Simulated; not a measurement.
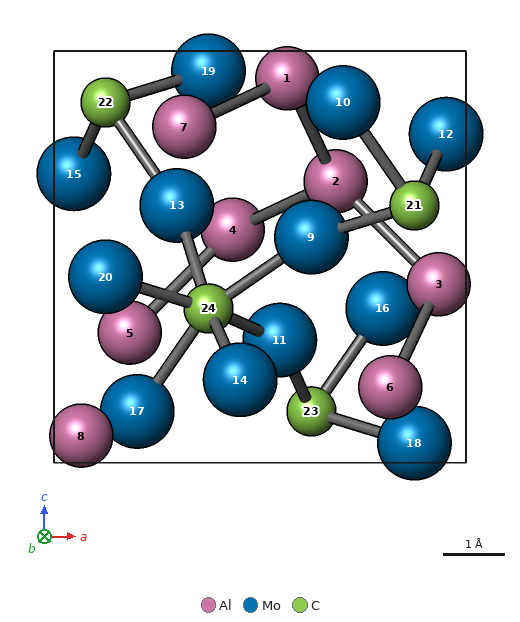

Figure 1. The structure (ball-and-stick view of the cell of the calculation, along the b axis; atoms are numbered from 1 in the order of the input). An atom can appear more than once, as a periodic image.

## Band-structure calculation of Al₂Mo₃C (part 1 of 2)

System: Al₂Mo₃C (P4₁32, 24 atoms in the cell).
Method: DFT PBEsol, scalar-relativistic, plane waves, PAW, no spin polarisation.

The structure derives from a Materials Project entry. Figures and captions count atoms from 1; the log counts them from 0 in places.

## Input
```yaml
crystal:
  lattice:
    - [6.8209899106, 0.0, 0.0]
    - [0.0, 6.8209899106, 0.0]
    - [0.0, 0.0, 6.8209899106]
  atoms:
    - { symbol: Al, position: [0.5663382893, 0.4336617107, 0.9336617107] }
    - { symbol: Al, position: [0.6836617107, 0.6836617107, 0.6836617107] }
    - { symbol: Al, position: [0.9336617107, 0.5663382893, 0.4336617107] }
    - { symbol: Al, position: [0.4336617107, 0.9336617107, 0.5663382893] }
    - { symbol: Al, position: [0.1836617107, 0.8163382893, 0.3163382893] }
    - { symbol: Al, position: [0.8163382893, 0.3163382893, 0.1836617107] }
    - { symbol: Al, position: [0.3163382893, 0.1836617107, 0.8163382893] }
    - { symbol: Al, position: [0.0663382893, 0.0663382893, 0.0663382893] }
    - { symbol: Mo, position: [0.625, 0.2981093589, 0.5481093589] }
    - { symbol: Mo, position: [0.7018906411, 0.0481093589, 0.875] }
    - { symbol: Mo, position: [0.5481093589, 0.625, 0.2981093589] }
    - { symbol: Mo, position: [0.9518906411, 0.375, 0.7981093589] }
    - { symbol: Mo, position: [0.2981093589, 0.5481093589, 0.625] }
    - { symbol: Mo, position: [0.4518906411, 0.125, 0.2018906411] }
    - { symbol: Mo, position: [0.0481093589, 0.875, 0.7018906411] }
    - { symbol: Mo, position: [0.7981093589, 0.9518906411, 0.375] }
    - { symbol: Mo, position: [0.2018906411, 0.4518906411, 0.125] }
    - { symbol: Mo, position: [0.875, 0.7018906411, 0.0481093589] }
    - { symbol: Mo, position: [0.375, 0.7981093589, 0.9518906411] }
    - { symbol: Mo, position: [0.125, 0.2018906411, 0.4518906411] }
    - { symbol: C, position: [0.875, 0.125, 0.625] }
    - { symbol: C, position: [0.125, 0.625, 0.875] }
    - { symbol: C, position: [0.625, 0.875, 0.125] }
    - { symbol: C, position: [0.375, 0.375, 0.375] }
basis:
  ecutwfc: 420
kpoints:
  mp_grid: { grid: [6, 6, 6] }
  band_path:
    path:
      - [[0.0, 0.0, 0.0], [0.0, 0.5, 0.0], [0.5, 0.5, 0.0], [0.0, 0.0, 0.0], [0.5, 0.5, 0.5], [0.0, 0.5, 0.0]]
      - [[0.5, 0.5, 0.5], [0.5, 0.5, 0.0]]
    npoints: 10
hamiltonian:
  xc: pbesol
scf:
  occupations: { method: gaussian, width: 0.1 }
  n_extra_bands: 60
output:
  forces: true
  stress: true
  eigenvalues: true
  populations: true
  dos: { projected: true, de: 0.02, nscf_kmesh: { grid: [9, 9, 9] } }
  bader: false
  write_density: true
  write_potential: true
  elf: true
  volumetric_format: npy
```

Run as:
```bash
dft run input.yaml --threads 8 --pin off --max-ram 22528MiB --backend cpu --events-out ev --progress --plain --runs-dir out
```

## What the program printed
```
scf.n_extra_bands = 60 over 104 filled bands (N_el = 208.0): the run solves 164 bands
Engine: dft, x86_64-unknown-linux-gnu
Pseudopotentials: kind: paw
Pseudopotential: Al, paw, valence charge 3, recommended cutoff 420 eV (normal), Al.paw
Pseudopotential: Mo, paw, valence charge 14, recommended cutoff 420 eV (normal), Mo.paw
Pseudopotential: C, paw, valence charge 4, recommended cutoff 420 eV (normal), C.paw
Functional definition: PBEsol
  exchange = pbesol_x
  correlation = pbesol_c
Crystal: 24 atoms, lattice volume = 317.353 Å³
Basis set: ecut = 420 eV, 6187 PW (Γ), exchange–correlation on 96×96×96 points (8 copies of the dense FFT grid, shifted against one another)
Bands: 164, of which v1, the nominal top of the filled ones, is band 104 counted from 1 (103 counted from 0)
Symmetry: 24 space group operations
Space group: P4132 (ITA 213), of the structure as read, at distance tolerance 6.8e-5 Å
k-points: 20 of 216
Non-local potential: Al, projectors of the file, l = 0: 2, l = 1: 2, l = 2: 1
Non-local potential: Mo, projectors of the file, l = 0: 3, l = 1: 2, l = 2: 2, l = 3: 1
Non-local potential: C, projectors of the file, l = 0: 2, l = 1: 2, l = 2: 1
PAW form: soft (Blöchl's): semilocal exchange-correlation on the pseudo side does not see the compensation charge
PAW frozen core: Al, regenerated for the run's functional, and the local potential with it (the file was generated under x = pbe(κ = 0.804, μ = 0.2195149727645171), c = pbe(β = 0.06672455060314922))
PAW frozen core: Mo, regenerated for the run's functional, and the local potential with it (the file was generated under x = pbe(κ = 0.804, μ = 0.2195149727645171), c = pbe(β = 0.06672455060314922))
PAW frozen core: C, regenerated for the run's functional, and the local potential with it (the file was generated under x = pbe(κ = 0.804, μ = 0.2195149727645171), c = pbe(β = 0.06672455060314922))
PAW one-centre angular grid: Al, 110 points (default); XC on 64 Gauss nodes
PAW one-centre angular grid: Mo, 590 points (default); XC on 64 Gauss nodes
PAW one-centre angular grid: C, 110 points (default); XC on 64 Gauss nodes
Initial density: superposition of atomic densities (neutral atoms: chi_scale 0, normalization atom), corrected by the library's trained network
Initial wavefunctions: pseudopotential atomic-orbital guess
Functional: x = pbesol(κ = 0.804, μ = 0.12345679012345678), c = pbesol(β = 0.046)
SCF iter   1: F=—  HF=-63957.798303 eV  |F-HF|=—  |Δ(HF+E_count)|=         —  Δρ=7.01e-3  dr2=1.01e-1  ethr=1.77e-3  ⟨swp⟩=5.2  Hψ=12602  notcnv=0  defer=262
preconditioner: auto → Kerker (q_TF=auto, 2.543 Å⁻¹)  [metal: Δε(μ)=0.025 eV  Ē_g=8.607 eV  σ=0.100 eV  W_gap=0.14  n_scr=80 (ndim 8)  ℏωp=22.1 eV  f_vac=0.000  D(μ)=13.99/eV (n_scr^D=122)]
SCF iter   2: F=—  HF=-63957.783651 eV  |F-HF|=—  |Δ(HF+E_count)|=   1.47e-2  Δρ=3.82e-3  dr2=3.48e-2  ethr=4.84e-5  ⟨swp⟩=1.7  Hψ=3814  notcnv=0  defer=356
SCF iter   3: F=—  HF=-63957.776183 eV  |F-HF|=—  |Δ(HF+E_count)|=   7.47e-3  Δρ=3.73e-4  dr2=6.91e-4  ethr=1.67e-5  ⟨swp⟩=2.0  Hψ=3465  notcnv=0  defer=356
SCF iter   4: F=—  HF=-63957.776036 eV  |F-HF|=—  |Δ(HF+E_count)|=   1.48e-4  Δρ=7.97e-5  dr2=2.75e-5  ethr=3.32e-7  ⟨swp⟩=2.0  Hψ=3348  notcnv=0  defer=356
SCF iter   5: F=—  HF=-63957.775838 eV  |F-HF|=—  |Δ(HF+E_count)|=   1.98e-4  Δρ=1.65e-5  dr2=1.69e-6  ethr=1.32e-8  ⟨swp⟩=2.0  Hψ=3464  notcnv=0  defer=356
SCF iter   6: F=-63957.775837 eV  HF=-63957.775838 eV  |F-HF|=5.06e-8  |Δ(HF+E_count)|=   4.38e-7  Δρ=4.05e-6  dr2=7.42e-8  ethr=4.81e-11  ⟨swp⟩=12.7  Hψ=23313  notcnv=0
SCF 1 converged in 6 iterations: F = -63957.775837 eV  dr2 = 7.42e-8
  greatest PAW one-centre occupation: 0.999 electrons in one spin orbital (limit 2), on the Mo atom at site 15 (counted from 0), in its partial waves of l = 0
```

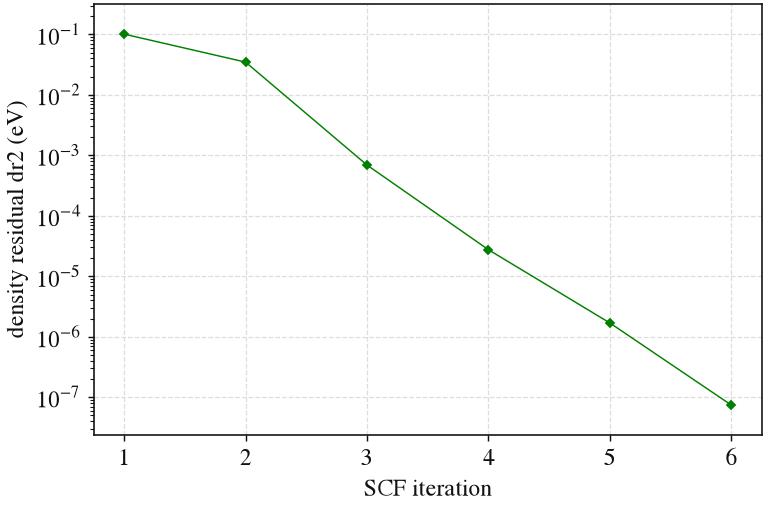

Figure 2. Convergence of the self-consistent field: density residual dr2 against the SCF iteration. The residual falls at every step.

```
NSCF: frozen V_eff on 62 k-points
NSCF: frozen V_eff on 35 k-points
SCF converged after 6 iterations
Free energy (F): -63957.775837 eV
Harris-Foulkes:  -63957.775838 eV  (|F-HF|=5.06e-8)
Internal energy: -63957.704606 eV  (E = F + TS)
E sigma→0 (E₀):  -63957.740222 eV
Entropy (-TS):   -0.071231 eV (-2.968 meV/atom)
Fermi energy:    16.790873 eV
--- Per-component energies (eV) ---
  E_band       = -982.726623
  E_kinetic    = 5863.250233
  E_local      = -14131.658221  (includes V_loc(G=0)·N_el)
  E_nonlocal   = 1924.589903
  E_hartree    = 5194.872261
  E_xc         = -2709.868574
  E_vxc        = -3231.847724  (∫ρ·V_xc dr)
  E_paw        = -41745.779281  (= ΣΔE_a)
  E_vpaw       = -1796.823344  (= ΣTr[D̂ρ^β])
  E_aug_tail   = 0.000435  (compensation charges beyond the density's cutoff)
  E_ewald      = -18355.860469
  E_core_change = 2.749106  (= ΣΔE_core)
  E_smearing   = -0.071231  (= −TS)
  E_closure    = 0.000000  (closes the sum)
  Σ components = -63957.775837   (vs F -63957.775837, Δ=0.00e0)
--- Forces (eV/Å), atoms counted from 1 ---
  atom   1  Al    -0.00477429     0.00477429     0.00477429
  atom   2  Al     0.00477429     0.00477429     0.00477429
  atom   3  Al     0.00477429    -0.00477429     0.00477429
  atom   4  Al     0.00477429     0.00477429    -0.00477429
  atom   5  Al     0.00477429    -0.00477429    -0.00477429
  atom   6  Al    -0.00477429    -0.00477429     0.00477429
  atom   7  Al    -0.00477429     0.00477429    -0.00477429
  atom   8  Al    -0.00477429    -0.00477429    -0.00477429
  atom   9  Mo     0.00000000    -0.00328802    -0.00328802
  atom  10  Mo     0.00328802    -0.00328802    -0.00000000
  atom  11  Mo    -0.00328802    -0.00000000    -0.00328802
  atom  12  Mo     0.00328802    -0.00000000    -0.00328802
  atom  13  Mo    -0.00328802    -0.00328802    -0.00000000
  atom  14  Mo     0.00328802     0.00000000     0.00328802
  atom  15  Mo    -0.00328802     0.00000000     0.00328802
  atom  16  Mo    -0.00328802     0.00328802     0.00000000
  atom  17  Mo     0.00328802     0.00328802     0.00000000
  atom  18  Mo     0.00000000     0.00328802    -0.00328802
  atom  19  Mo     0.00000000    -0.00328802     0.00328802
  atom  20  Mo     0.00000000     0.00328802     0.00328802
  atom  21  C     -0.00000000    -0.00000000    -0.00000000
  atom  22  C      0.00000000    -0.00000000    -0.00000000
  atom  23  C      0.00000000    -0.00000000     0.00000000
  atom  24  C      0.00000000     0.00000000    -0.00000000
  max |Σ_I F_I| component: 2.20e-17 eV/Å
--- Stress (GPa, compression-positive) ---
        0.012612      -0.000000       0.000000
       -0.000000       0.012612       0.000000
        0.000000       0.000000       0.012612
  P = ⅓ Tr σ = 0.0126 GPa (0.126 kbar)
--- Band table (eV; the first three rows and the last of 20) ---
  k-point 0: bands = ["-44.3254", "-44.2394", "-44.2394", "-44.2394", "-44.2367", "-44.2367", "-44.2367", "-44.1867", "-44.1867", "-44.1867", "-44.1736", "-44.1736", "-18.8961", "-18.8961", "-18.8961", "-18.8594", "-18.7298", "-18.7298", "-18.7298", "-18.6393", "-18.5472", "-18.5472", "-18.5472", "-18.4553", "-18.4553", "-18.4518", "-18.4518", "-18.4518", "-18.4087", "-18.4087", "-18.4087", "-18.2866", "-18.2866", "-18.2521", "-18.2521", "-18.2521", "-18.1903", "-18.1520", "-18.1520", "-18.1520",
      "-18.1308", "-18.1308", "-18.1308", "-18.1199", "-18.1199", "-18.0585", "-18.0585", "-18.0585", "3.7881", "5.5832", "5.5832", "5.5832", "7.3537", "9.2059", "9.2059", "9.2059", "10.3686", "10.3686", "10.3686", "10.5497", "10.5497", "10.5497", "10.7765", "10.7765", "11.3123", "11.3123", "11.3123", "12.8856", "12.9585", "12.9585", "12.9585", "13.0422", "13.0422", "13.0722", "13.0722", "13.0722", "13.2334", "13.2334", "13.2334", "13.2981",
      "13.2981", "13.2981", "13.6206", "13.6206", "13.6206", "13.9061", "14.0110", "14.3566", "14.3566", "14.7701", "14.7701", "14.7701", "14.8701", "15.2985", "15.2985", "15.2985", "15.7482", "15.7482", "15.9418", "15.9418", "15.9418", "16.4125", "16.4125", "16.4125", "16.6498", "17.0004", "17.0004", "17.0004", "17.2003", "17.2003", "17.2003", "17.6548", "17.6548", "17.9541", "17.9541", "17.9541", "18.3069", "18.3069", "18.3069", "19.0531",
      "19.5316", "19.5316", "19.5316", "19.6695", "19.6695", "19.7931", "19.7931", "19.7931", "19.8345", "19.8345", "19.8345", "20.1202", "20.1503", "20.1503", "20.1503", "21.2171", "21.2171", "21.2171", "21.9544", "22.0045", "22.0045", "22.0045", "22.4923", "22.4923", "23.2167", "23.2167", "23.2850", "23.2850", "23.2850", "24.1991", "24.6263", "24.6263", "24.6263", "25.0886", "25.0886", "25.0886", "25.8022", "25.8022", "25.8022", "25.9827",
      "25.9827", "25.9827", "26.0445", "26.0445"]
```

The PBEsol single point behind this (24 atoms in its input) needed 66 s of wall time on 8 threads of Intel Xeon at 2.7 GHz, with a peak memory of 3.9 GiB. The host was shared, and the program was a development build.
